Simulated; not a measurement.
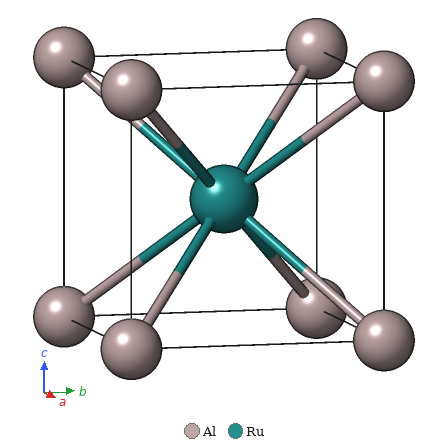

System: AlRu, space group Pm-3m (No. 221). The picture shows the cell.

The given structure:
```xyz
2
Lattice="2.9916 0.0000 0.0000 0.0000 2.9916 0.0000 0.0000 0.0000 2.9916" Properties=species:S:1:pos:R:3 pbc="T T T"
Al    0.0000    0.0000    0.0000
Ru    1.4958    1.4958    1.4958
```

Computed with an electronic-structure code: biaxial strain in the xy plane and strain along z of a crystal, fractional coordinates fixed, by plane-wave density functional theory with PAW datasets, free energies less that of the undisturbed cell. Level: r2SCAN, no spin polarisation.

- wave cutoff: 500 eV
- k mesh: 16×16×16
- occupations: Gaussian
- smearing width: 0.15 eV
- k shift: (0, 0, 0) (mesh steps)
- start: as given

Describe the result: the map of the energy change over strain zz and strain xx = yy. The grid: strain zz −0.05, −0.025, 0, 0.025, 0.05 ; strain xx = yy −0.05, −0.025, 0, 0.025, 0.05.

At the origin the energy is lower than all eight neighbouring grid points, so a minimum lies at or close to the given structure. The energy change is least, 0 meV/atom, at strain zz of 0 and strain xx = yy of 0, and largest, 214 meV/atom, at strain zz of −0.05 and strain xx = yy of −0.05. Near the origin the softest direction lies along strain zz, turned by about 22° so that strain xx = yy takes the opposite sign; the curvature across the valley is 5.2 times that along it.

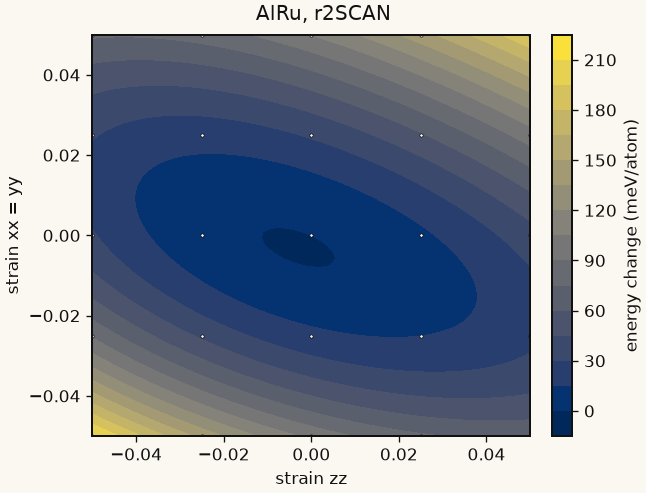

Caveats: reference crystal is not relaxed.

Run times: 25 of the runs behind this (r2SCAN single point; inputs of 2 atoms) needed 3.3 to 20 s of wall time each (median 15 s), on one thread of Arm Neoverse V2 or Intel Xeon 6975P-C (Granite Rapids). Launch command: `dft run input.yaml --threads 1 --pin off --max-ram 2560MiB --backend cpu --events-out ev --progress --plain --runs-dir out`. The hosts were shared with other jobs. The program was a development build.
